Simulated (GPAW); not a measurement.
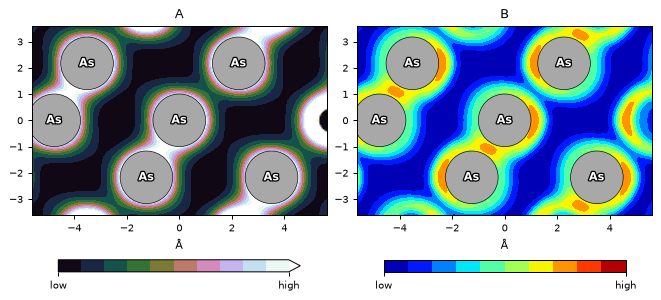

As: 2 fields on the (110) plane of the conventional cell, with unlabelled colour scales. Grey discs cover the atomic cores.

Space group R-3m; not relaxed (largest force 0.5 eV/Å); computed pressure about 4 GPa in this cell.

Computed with GPAW 26.7.0, Kohn-Sham DFT of a periodic cell, PBE, GPAW PAW data sets (gpaw-data 1.2.1).

Which field does each panel show? The fields are: electron localisation function and valence pseudo-density.

Panel A: valence pseudo-density. Panel B: electron localisation function. From the grid: As–As (2.51 Å): ρ at the midpoint is about 0.51 e/Å³; the ELF peaks at about 0.75 between the atoms.

A run of the PBE single point behind this (2 atoms in its input) needed 20 s of wall time on one thread of Intel Xeon Platinum 8488C (Sapphire Rapids). The host was shared with other jobs, which can slow a run.
